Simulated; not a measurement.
# Two runs on P

System: P (Cmce, 8 atoms in the cell).
Method of the first run: DFT, PBE, dispersion d3bj, plane waves, PAW, no spin polarisation.

The structure derives from an entry of the Crystallography Open Database. Text and figures count atoms from 1; the logs count them from 0 in places.

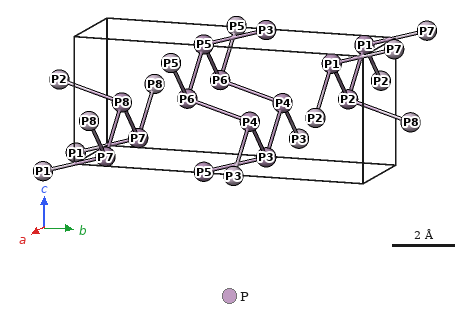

**Figure 1.** The structure (ball-and-stick view of the cell of the calculation, seen slightly off an axis; neighbours outside the cell are drawn fainter; atoms are numbered from 1 in the order of the input). Near neighbours in the crystal (not all of them lie inside the picture): P has 3 P at 2.21 to 2.25 Å.

The input, the first run:
```yaml
crystal:
  lattice:
    - [3.2560737883, 0.0, 0.0]
    - [0.0, 9.9876902897, 0.0]
    - [0.0, 0.0, 4.2418836647]
  atoms:
    - { symbol: P, position: [0.0, 0.8918840085, 0.9264336222] }
    - { symbol: P, position: [0.5, 0.8918840085, 0.5735663778] }
    - { symbol: P, position: [0.5, 0.6081159915, 0.0735663778] }
    - { symbol: P, position: [0.0, 0.6081159915, 0.4264336222] }
    - { symbol: P, position: [0.5, 0.3918840085, 0.9264336222] }
    - { symbol: P, position: [0.0, 0.3918840085, 0.5735663778] }
    - { symbol: P, position: [0.0, 0.1081159915, 0.0735663778] }
    - { symbol: P, position: [0.5, 0.1081159915, 0.4264336222] }
  symmetry: { detect: false }
basis:
  ecutwfc: 420
kpoints:
  mp_grid: { grid: [10, 4, 8] }
hamiltonian:
  xc: pbe
  dispersion: d3bj
scf:
  occupations: { method: gaussian, width: 0.1 }
  initial_density: { chi_scale: 0.0 }
output:
  forces: true
  eigenvalues: true
  stress: true
```

Command:
```bash
dft run input.yaml --threads 1 --pin off --max-ram 2560MiB --backend cpu --events-out ev --progress --plain --runs-dir out
```

Hardware: 1 thread of Arm Neoverse V2, 112 GiB of memory available, shared host.

Output, shortened to warnings, some set-up lines, iterations and results (the first run):
```
Basis set: ecut = 420 eV, 2685 PW (Γ), exchange–correlation on 48×144×60 points (8 copies of the dense FFT grid, shifted against one another)
Symmetry: 1 space group operations
k-points: 164 of 320 (time reversal used)
Initial density: superposition of atomic densities (chi_scale 0, normalization cell)
[...]
SCF iter   1: F=—  HF=-6048.574806 eV  |F-HF|=—  |Δ(HF+E_count)|=         —  Δρ=4.06e-2  dr2=1.47e0  ethr=3.10e-3  ⟨swp⟩=8.9  Hψ=29688  notcnv=0
SCF iter   2: F=—  HF=-6048.387188 eV  |F-HF|=—  |Δ(HF+E_count)|=   1.88e-1  Δρ=2.44e-2  dr2=5.69e-1  ethr=3.10e-3  ⟨swp⟩=1.0  Hψ=5916  notcnv=0  defer=4
SCF iter   3: F=—  HF=-6048.278347 eV  |F-HF|=—  |Δ(HF+E_count)|=   1.09e-1  Δρ=2.14e-3  dr2=4.05e-3  ethr=1.42e-3  ⟨swp⟩=3.0  Hψ=8093  notcnv=0  defer=38
SCF iter   4: F=—  HF=-6048.281021 eV  |F-HF|=—  |Δ(HF+E_count)|=   2.67e-3  Δρ=5.89e-4  dr2=5.40e-4  ethr=1.01e-5  ⟨swp⟩=2.3  Hψ=7578  notcnv=0  defer=101
SCF iter   5: F=—  HF=-6048.281365 eV  |F-HF|=—  |Δ(HF+E_count)|=   3.44e-4  Δρ=1.05e-4  dr2=1.78e-5  ethr=1.35e-6  ⟨swp⟩=2.5  Hψ=7615  notcnv=0  defer=101
SCF iter   6: F=—  HF=-6048.281379 eV  |F-HF|=—  |Δ(HF+E_count)|=   1.38e-5  Δρ=2.27e-5  dr2=8.92e-7  ethr=4.45e-8  ⟨swp⟩=2.6  Hψ=7930  notcnv=0  defer=372
SCF iter   7: F=-6048.281379 eV  HF=-6048.281379 eV  |F-HF|=9.82e-9  |Δ(HF+E_count)|=   8.51e-8  Δρ=4.31e-6  dr2=4.07e-8  ethr=2.50e-10  ⟨swp⟩=13.2  Hψ=28326  notcnv=0
SCF 1 converged in 7 iterations: F = -6048.281379 eV  dr2 = 4.07e-8
SCF converged after 7 iterations
Free energy (F): -6048.281379 eV
Harris-Foulkes:  -6048.281379 eV  (|F-HF|=9.82e-9)
Internal energy: -6048.278996 eV  (E = F + TS)
E sigma→0 (E₀):  -6048.280188 eV
Entropy (-TS):   -0.002382 eV (-0.298 meV/atom)
Fermi energy:    8.797949 eV
--- Per-component energies (eV) ---
  E_band       = 80.323721
  E_kinetic    = 566.800189
  E_local      = -426.611236  (includes V_loc(G=0)·N_el)
  E_nonlocal   = 271.871790
  E_hartree    = 108.458358
  E_xc         = -493.413259
  E_vxc        = -488.320761  (∫ρ·V_xc dr)
  E_paw        = -4554.781763  (= ΣΔE_a)
  E_vpaw       = -60.335799  (= ΣTr[D̂ρ^β])
  E_aug_tail   = 0.000026  (compensation charges beyond the density's cutoff)
  E_ewald      = -1517.346486
  E_disp       = -3.256616  (pairwise vdW)
  E_smearing   = -0.002382  (= −TS)
  E_closure    = 0.000000  (closes the sum)
  Σ components = -6048.281379   (vs F -6048.281379, Δ=0.00e0)
--- Forces (eV/Å), atoms counted from 1 ---
  atom   1  P      0.00000005    -0.00046421     0.00019388
  atom   2  P     -0.00000003    -0.00046010    -0.00019527
  atom   3  P     -0.00000012     0.00046383    -0.00019546
  atom   4  P      0.00000011     0.00046026     0.00019512
  atom   5  P     -0.00000006    -0.00046360     0.00019401
  atom   6  P      0.00000007    -0.00046063    -0.00019428
  atom   7  P      0.00000013     0.00046374    -0.00019544
  atom   8  P     -0.00000014     0.00046033     0.00019446
  max |Σ_I F_I| component: 2.98e-6 eV/Å
--- Stress (GPa, compression-positive) ---
        3.221780       0.000000      -0.000000
        0.000000       1.863432      -0.000001
       -0.000000      -0.000001       0.005674
  P = ⅓ Tr σ = 1.6970 GPa (16.970 kbar)
```

The input of the second run differs as follows (lines with − go, lines with + come):
```diff
-    - [3.2560737883, 0.0, 0.0]
-    - [0.0, 9.9876902897, 0.0]
-    - [0.0, 0.0, 4.2418836647]
+    - [3.3225242738, 0.0, 0.0]
+    - [0.0, 10.1915207038, 0.0]
+    - [0.0, 0.0, 4.1668622126]
-    - { symbol: P, position: [0.0, 0.8918840085, 0.9264336222] }
-    - { symbol: P, position: [0.5, 0.8918840085, 0.5735663778] }
-    - { symbol: P, position: [0.5, 0.6081159915, 0.0735663778] }
-    - { symbol: P, position: [0.0, 0.6081159915, 0.4264336222] }
-    - { symbol: P, position: [0.5, 0.3918840085, 0.9264336222] }
-    - { symbol: P, position: [0.0, 0.3918840085, 0.5735663778] }
-    - { symbol: P, position: [0.0, 0.1081159915, 0.0735663778] }
-    - { symbol: P, position: [0.5, 0.1081159915, 0.4264336222] }
-  symmetry: { detect: false }
+    - { symbol: P, position: [0.0, 0.8936196575, 0.9280971986] }
+    - { symbol: P, position: [0.5, 0.8936196575, 0.5719028014] }
+    - { symbol: P, position: [0.5, 0.6063803425, 0.0719028014] }
+    - { symbol: P, position: [0.0, 0.6063803425, 0.4280971986] }
+    - { symbol: P, position: [0.5, 0.3936196575, 0.9280971986] }
+    - { symbol: P, position: [0.0, 0.3936196575, 0.5719028014] }
+    - { symbol: P, position: [0.0, 0.1063803425, 0.0719028014] }
+    - { symbol: P, position: [0.5, 0.1063803425, 0.4280971986] }
-  initial_density: { chi_scale: 0.0 }
```

Predict how the results change.

With the same functional and potentials, the second run lies 5.2 meV per atom lower. The pressure goes from 1.70 to −0.04 GPa. The volume per atom goes from 17.24 to 17.64 Å³. The SCF takes 6 iterations against 7. The irreducible k-points go from 164 to 90. The plane waves at Γ go from 2685 to 2753. On the same kind of shared host the second run took about 0.3 times as long. The two runs start from different initial densities, which also moves the count.

Output, shortened to warnings, some set-up lines, iterations and results (the second run):
```
Basis set: ecut = 420 eV, 2753 PW (Γ), exchange–correlation on 48×144×60 points (8 copies of the dense FFT grid, shifted against one another)
Symmetry: 16 space group operations
k-points: 90 of 320
Initial density: superposition of atomic densities (neutral atoms: chi_scale 0, normalization atom), corrected by the library's trained network
[...]
SCF iter   1: F=—  HF=-6048.322604 eV  |F-HF|=—  |Δ(HF+E_count)|=         —  Δρ=2.55e-3  dr2=5.72e-3  ethr=1.77e-3  ⟨swp⟩=9.2  Hψ=16669  notcnv=0
SCF iter   2: F=—  HF=-6048.322648 eV  |F-HF|=—  |Δ(HF+E_count)|=   4.41e-5  Δρ=1.45e-3  dr2=2.07e-3  ethr=1.43e-5  ⟨swp⟩=2.5  Hψ=4946  notcnv=0  defer=2
SCF iter   3: F=—  HF=-6048.322875 eV  |F-HF|=—  |Δ(HF+E_count)|=   2.27e-4  Δρ=2.88e-4  dr2=2.00e-4  ethr=5.17e-6  ⟨swp⟩=2.0  Hψ=3544  notcnv=0  defer=2
SCF iter   4: F=—  HF=-6048.322846 eV  |F-HF|=—  |Δ(HF+E_count)|=   2.89e-5  Δρ=1.29e-4  dr2=2.70e-5  ethr=5.01e-7  ⟨swp⟩=2.5  Hψ=3732  notcnv=0  defer=2
SCF iter   5: F=—  HF=-6048.322858 eV  |F-HF|=—  |Δ(HF+E_count)|=   1.20e-5  Δρ=1.56e-5  dr2=2.53e-7  ethr=6.75e-8  ⟨swp⟩=2.1  Hψ=3539  notcnv=0  defer=2
SCF iter   6: F=-6048.322858 eV  HF=-6048.322858 eV  |F-HF|=1.83e-8  |Δ(HF+E_count)|=   2.45e-7  Δρ=3.50e-6  dr2=2.92e-8  ethr=2.50e-10  ⟨swp⟩=11.2  Hψ=14754  notcnv=0
SCF 1 converged in 6 iterations: F = -6048.322858 eV  dr2 = 2.92e-8
SCF converged after 6 iterations
Free energy (F): -6048.322858 eV
Harris-Foulkes:  -6048.322858 eV  (|F-HF|=1.83e-8)
Internal energy: -6048.319983 eV  (E = F + TS)
E sigma→0 (E₀):  -6048.321421 eV
Entropy (-TS):   -0.002875 eV (-0.359 meV/atom)
Fermi energy:    8.601658 eV
--- Per-component energies (eV) ---
  E_band       = 70.378407
  E_kinetic    = 563.823587
  E_local      = -448.633105  (includes V_loc(G=0)·N_el)
  E_nonlocal   = 271.443472
  E_hartree    = 115.360969
  E_xc         = -492.215011
  E_vxc        = -486.731002  (∫ρ·V_xc dr)
  E_paw        = -4554.658400  (= ΣΔE_a)
  E_vpaw       = -60.244589  (= ΣTr[D̂ρ^β])
  E_aug_tail   = 0.000025  (compensation charges beyond the density's cutoff)
  E_ewald      = -1500.257095
  E_disp       = -3.184425  (pairwise vdW)
  E_smearing   = -0.002875  (= −TS)
  E_closure    = -0.000000  (closes the sum)
  Σ components = -6048.322858   (vs F -6048.322858, Δ=0.00e0)
--- Forces (eV/Å), atoms counted from 1 ---
  atom   1  P      0.00000000    -0.00558542    -0.00091996
  atom   2  P      0.00000000    -0.00558542     0.00091996
  atom   3  P     -0.00000000     0.00558542     0.00091996
  atom   4  P     -0.00000000     0.00558542    -0.00091996
  atom   5  P      0.00000000    -0.00558542    -0.00091996
  atom   6  P      0.00000000    -0.00558542     0.00091996
  atom   7  P     -0.00000000     0.00558542     0.00091996
  atom   8  P     -0.00000000     0.00558542    -0.00091996
  max |Σ_I F_I| component: 5.55e-17 eV/Å
--- Stress (GPa, compression-positive) ---
       -0.057924      -0.000000      -0.000000
       -0.000000      -0.020928      -0.000000
       -0.000000      -0.000000      -0.045479
  P = ⅓ Tr σ = -0.0414 GPa (-0.414 kbar)
```

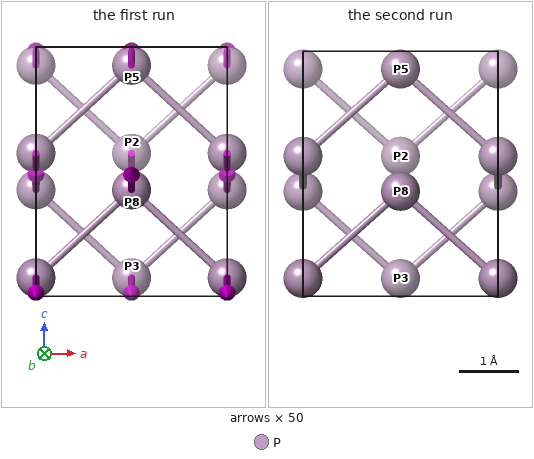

**Figure 2.** The two input geometries at one scale (ball-and-stick view of the cell of the calculation, along the b axis). The pink arrows on the first give the shifts of the atoms relative to the cell, with their mean removed, magnified 50 times. The largest moves relative to the cell, 0.019 Å, are those of P atoms. (The mean shift of all atoms is removed.) Cell: a 3.256 → 3.323 Å (+2.0 %), b 9.988 → 10.192 Å (+2.0 %), c 4.242 → 4.167 Å (−1.8 %). Volume +2.3 %. Among the contacts that change: P–P 2.212 → 2.228 Å.

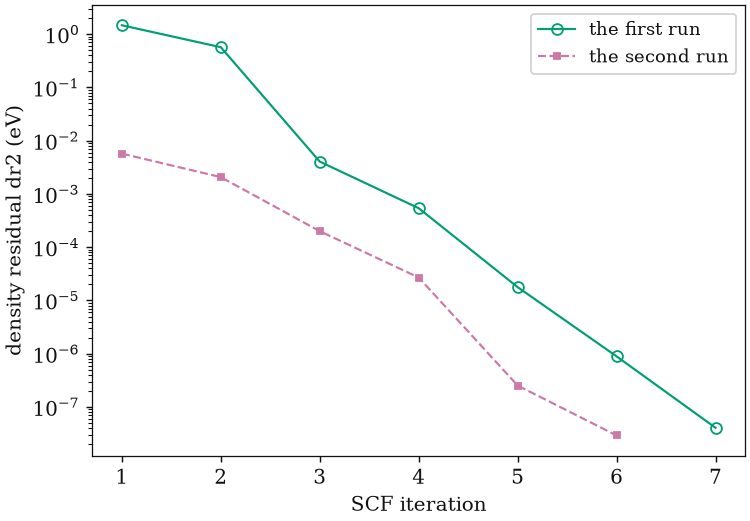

**Figure 3.** Convergence of the two runs: density residual dr2 against the SCF iteration. The first run takes 7 iterations in all, and the second run takes 6.

The two runs side by side:

| quantity | the first run | the second run |
| --- | --- | --- |
| outcome | converged | converged |
| free energy per atom (eV) | −756.0352 | −756.0404 |
| gap on the mesh (eV) | 0.00 | 0.00 |
| pressure (GPa) | 1.70 | −0.04 |
| volume per atom (Å³) | 17.24 | 17.64 |
| largest force (eV/Å) | 0.001 | 0.006 |
| SCF iterations | 7 | 6 |
| irreducible k-points | 164 | 90 |
| plane waves at Γ | 2685 | 2753 |
| wall time (shared host) | 62 s | 19 s |
